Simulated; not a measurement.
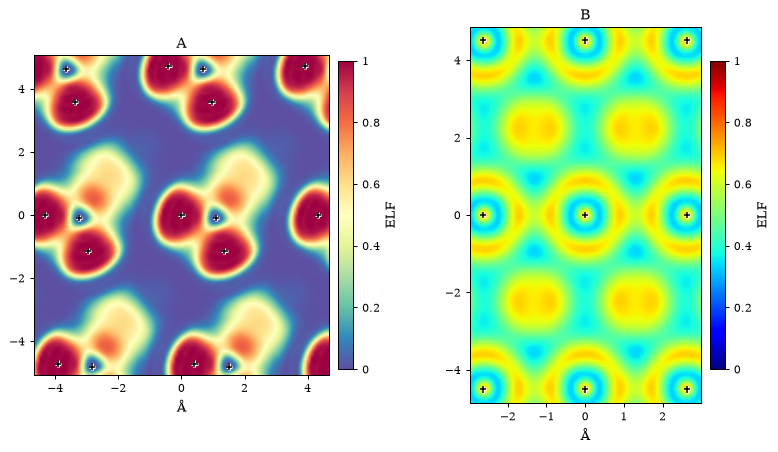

The electron localisation function of 2 systems, each on a plane through atoms (crosses mark nuclei in the plane).

These are results of DFT PBE+D3(BJ), scalar-relativistic, plane waves, PAW, not measurements.

System 1: Si, the (100) plane of the conventional cell. Space group P6₃/mmc; a cell that goes back to a database of computed crystals (as listed there, or changed since), not necessarily the ambient phase.

```yaml
crystal:
  lattice:
    - [2.63700, 0.00000, 0.00000]
    - [-1.31850, 2.28371, 0.00000]
    - [0.00000, 0.00000, 4.50899]
  atoms:
    - { symbol: Si, position: [0.33333, 0.66667, 0.25000] }
    - { symbol: Si, position: [0.66667, 0.33333, 0.75000] }
```

System 2: H3C2, the (110) plane of the conventional cell. Space group C2/m; changed on purpose from its base cell (volume × 1.03, shape and atoms relaxed).

Question: Match each panel to its system.

Answer: Panel A is system 2, H3C2: the plane holds H and C. C–H (1.10 Å): the ELF climbs to about 1 towards the hydrogen, as it does in any bond to H: an ordinary covalent bond to hydrogen. Panel B is system 1, Si: the plane holds Si. Si–Si (2.64 Å): the ELF peaks at about 0.70 between the atoms.

Wall time of the runs: PBE+D3(BJ) fixed-volume relaxation (10 atoms), 19 s on 4 threads; PBE+D3(BJ) cell relaxation (2 atoms), 21 s on one thread. They ran on Arm Neoverse V1. Each time covers all that its run computed. The hosts were shared, and the program was a development build.
